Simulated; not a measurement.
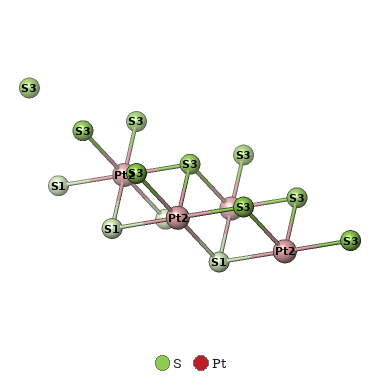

The system is CO on a two-dimensional sheet of PtS₂ (1T type) (3 atoms of substrate and one adsorbate in a 1 × 1 cell); the picture shows it without the atoms that are moved over the map. CO (O end down) is moved over the surface cell at a fixed height above a rigid substrate; the origin of the map has the adsorbate above S3; the height is held at 3.40 Å. Places are given modulo a cell vector. The map is drawn in real space over the plane of the surface. The scan uses a 6 × 6 grid; 10 points were computed and 26 follow by symmetry. All energies are given in meV relative to the lowest grid point. With one adsorbate in each 1 × 1 cell, its nearest image is 3.5 Å away, so neighbouring adsorbates interact. At a fixed height the lowest place need not be the adsorption site. Theory: DFT PBE+D3(BJ), scalar-relativistic, plane waves, PAW. Settings: cutoff 420 eV, k-mesh 9×9×1, gaussian smearing 0.05 eV, no spin polarisation.

Range: position of O4 along the first surface vector from 0.000 to 0.833; position of O4 along the second surface vector from 0.000 to 0.833.

What will the energy surface look like?

Answer. The lowest grid point is at a threefold hollow over a second-layer Pt atom, (4/6, 2/6) of the cell vectors. A higher local minimum lies near a threefold hollow over a third-layer S atom, (2/6, 4/6) of the cell vectors (0.8 meV above the lowest at that grid point). The highest grid point, the top site over a surface S atom, (0/6, 0/6) of the cell vectors, lies 20.4 meV above the lowest. On the interpolated surface the easiest way out of the lowest well to the well at a threefold hollow over a third-layer S atom, (2/6, 4/6) of the cell vectors passes a barrier of about 2.1 meV.

```tsv
second ↓, first →	0/6	1/6	2/6	3/6	4/6	5/6
5/6	15.5	8.7	2.5	2.5	8.7	15.5
4/6	6.3	2.5	0.8	2.5	6.3	8.5
3/6	2.1	2.5	2.5	2.1	2.0	2.0
2/6	6.3	8.7	6.3	2.0	0.0	2.0
1/6	15.5	15.5	8.5	2.0	2.0	8.5
0/6	20.4	15.5	6.3	2.1	6.3	15.5
```

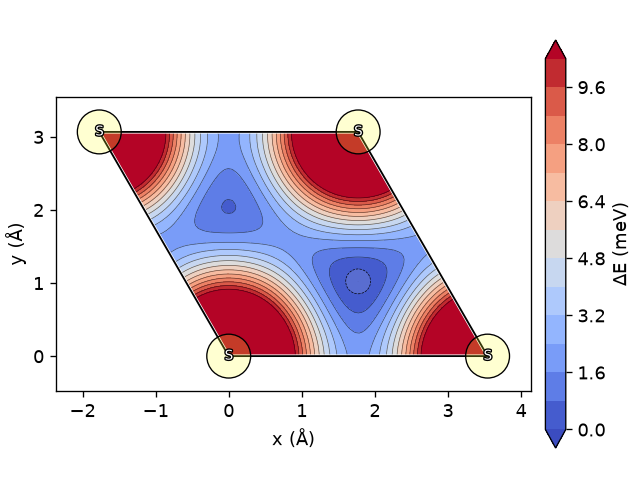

The picture shows filled contours, labelled circles for the atoms of the top layer and small ones for the second layer, the outline of one cell of the plane, one colour for all values above the top of the scale. Between grid points the surface is interpolated.

Each point was launched as `dft run input.yaml --threads 1 --pin off --max-ram 3072MiB --backend cpu --events-out ev --progress --plain --runs-dir out`. Time for the 10 points that were run: 3 min on 1 thread of Arm Neoverse V2, with other jobs on the host.

PAW datasets: the set soft_1.
